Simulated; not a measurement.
System: Sn₄P₃, space group R-3m, 7 atoms in the cell.

```cif
data_structure
_symmetry_space_group_name_H-M 'P 1'
_symmetry_Int_Tables_number 1
_cell_length_a 12.2325
_cell_length_b 12.2325
_cell_length_c 12.2325
_cell_angle_alpha 18.872
_cell_angle_beta 18.872
_cell_angle_gamma 18.872
_cell_volume 167.35
loop_
_atom_site_label
_atom_site_type_symbol
_atom_site_fract_x
_atom_site_fract_y
_atom_site_fract_z
_atom_site_occupancy
Sn1 Sn 0.71015 0.71015 0.71015 1
Sn2 Sn 0.28985 0.28985 0.28985 1
Sn3 Sn 0.86698 0.86698 0.86698 1
Sn4 Sn 0.13302 0.13302 0.13302 1
P1 P 0.00000 0.00000 0.00000 1
P2 P 0.57142 0.57142 0.57142 1
P3 P 0.42858 0.42858 0.42858 1
```

Method: DFT PBE, scalar-relativistic, plane waves, PAW, no spin polarisation, 12×12×12 k mesh, 420 eV cutoff.

What will the band structure and density of states look like? The path is Γ–T–H2|H0–L–Γ–S0|S2–F–Γ.

A metal: 3 bands cross the Fermi level along this path. The density of states at the Fermi level is about 1.8 per eV and cell (mean within 0.25 eV), or 0.26 per atom. By projected weight, the states within 0.3 eV of the Fermi level are Sn (55 %) and P (45 %).

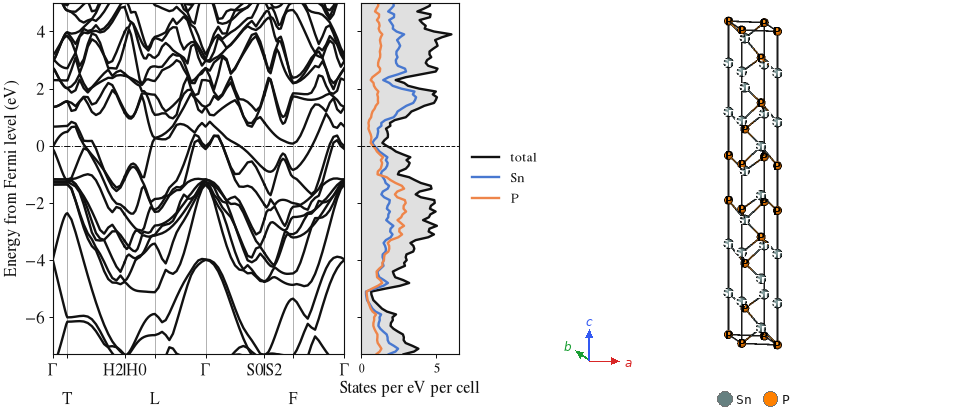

Band structure and density of states, beside the structure. Energies are counted from the Fermi level. The partial curves are projected on Löwdin-orthogonalised atomic shells.

The PBE single point behind this (7 atoms in its input) took 5.3 min on one thread of Intel Xeon at 2.7 GHz, with a peak memory of 2 GiB. The command was `dft run input.yaml --threads 1 --pin off --max-ram 2560MiB --backend cpu --events-out ev --progress --plain --runs-dir out`. The host was shared, so the time is rough. The program was a development build.
